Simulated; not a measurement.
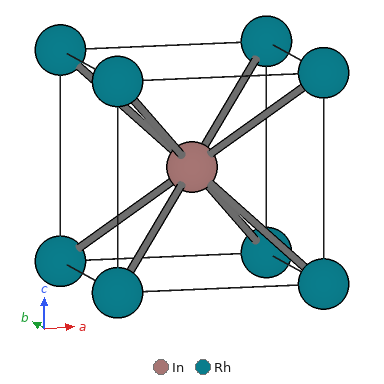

System: InRh, space group Pm-3m (No. 221). The picture shows the cell.

The given structure:
```yaml
crystal:
  lattice:
    - [3.19600, 0.00000, 0.00000]
    - [0.00000, 3.19600, 0.00000]
    - [0.00000, 0.00000, 3.19600]
  atoms:
    - { symbol: In, position: [0.50000, 0.50000, 0.50000] }
    - { symbol: Rh, position: [0.00000, 0.00000, 0.00000] }
```

Computed with an electronic-structure code: all atoms of one element of a crystal moved along a line, all else fixed, by plane-wave density functional theory with PAW datasets, free energies less that of the undisturbed cell; scalar-relativistic. Level: r2SCAN, no spin polarisation.

- wave cutoff: 500 eV
- k mesh: 16×16×16
- occupations: Gaussian
- smearing width: 0.15 eV
- k shift: (0, 0, 0) (mesh steps)
- start: as given
- moved element: In
- direction: (0, 1, 0) (Cartesian unit vector)

The points at displacement −0.075, −0.025, 0.05 and 0.1 follow from computed ones by symmetry.

Describe the result: the energy change and force along the direction (sum over moved atoms) against displacement. The displacement takes the values −0.1000, −0.0750, −0.0500, −0.0250, 0.0000, 0.0125, 0.0250, 0.0375, 0.0500, 0.0625, 0.0750, 0.0875, 0.1000 Å.

The energy change is 0.0317 eV/cell at displacement −0.1000 Å and 0.0317 eV/cell at 0.1000 Å; the lowest computed point is at displacement 0.0000 Å (0.0000 eV/cell), in a single well. The force along the direction (sum over moved atoms) falls from 0.63 eV/Å at displacement −0.1000 Å to −0.63 eV/Å at 0.1000 Å, and changes sign near 0.000 Å. The harmonic force constant k (E = k x²/2 near the start) is 6.34 eV/Å².

| displacement (Å) | energy change (eV/cell) | force along the direction (sum over moved atoms) (eV/Å) |
| --- | --- | --- |
| −0.1000 | 0.0317 | 0.63 |
| −0.0750 | 0.0178 | 0.48 |
| −0.0500 | 0.0079 | 0.32 |
| −0.0250 | 0.0020 | 0.16 |
| 0.0000 | 0.0000 | 0.00 |
| 0.0125 | 0.0005 | −0.08 |
| 0.0250 | 0.0020 | −0.16 |
| 0.0375 | 0.0045 | −0.24 |
| 0.0500 | 0.0079 | −0.32 |
| 0.0625 | 0.0124 | −0.40 |
| 0.0750 | 0.0178 | −0.48 |
| 0.0875 | 0.0243 | −0.55 |
| 0.1000 | 0.0317 | −0.63 |

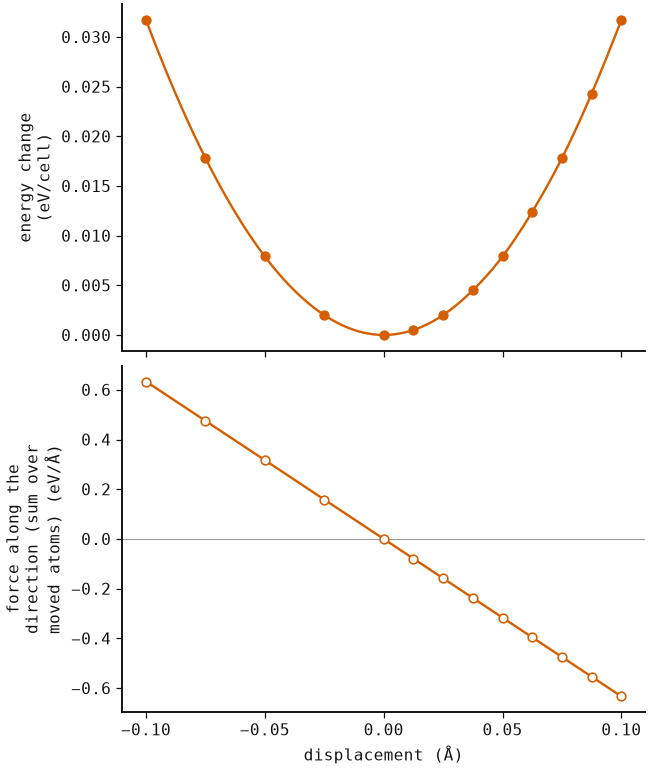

Note: reference crystal is not relaxed.

Timing: 9 of the runs behind this (r2SCAN single point; inputs of 2 atoms) needed 12 to 55 s of wall time each (median 53 s), on one thread of Arm Neoverse V1. Launch command: `dft run input.yaml --threads 1 --pin off --max-ram 2560MiB --backend cpu --events-out ev --progress --plain --runs-dir out`. The hosts were shared, so the times are rough. The program was a development build.
